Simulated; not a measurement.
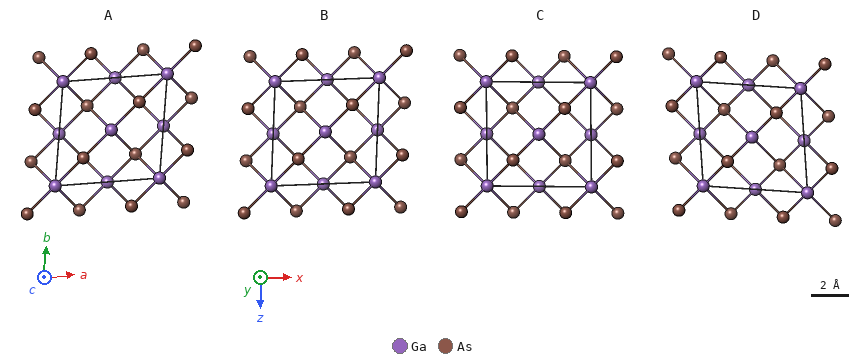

A scan of solid GaAs (F-43m) along one coordinate. x, y and z are the Cartesian axes of the input. The picture is a ball-and-stick view of the conventional cell (4 times the calculation's cell), seen along the c axis. Lengths and directions refer to the drawn axes.

Method: DFT PBE, scalar-relativistic, plane waves, PAW. (plane-wave cutoff 420 eV; k-point mesh 10 × 10 × 10; occupations gaussian; smearing width 0.05 eV; no spin polarisation). Energies (free energies at the smearing named) are counted from the cell as listed in its source, which wasn't relaxed.

Which coordinate changes from frame to frame?

The cell is strained in shear in the xz plane, with the atoms kept at their fractional coordinates. In the frames the strain is −0.15 (A), −0.075 (B), 0.0187 (C), 0.1312 (D). Their energies are 130.1 meV/atom, 32.0 meV/atom, 2.0 meV/atom, 99.0 meV/atom.

Timing: 9 of the runs behind this (PBE single point; inputs of 2 atoms) took 4.1 to 13 s of wall time each (median 10 s), on one thread of Arm Neoverse V1 or Intel Xeon Platinum 8259CL (Skylake/Cascade Lake). The hosts were shared with other jobs. The program was a development build.
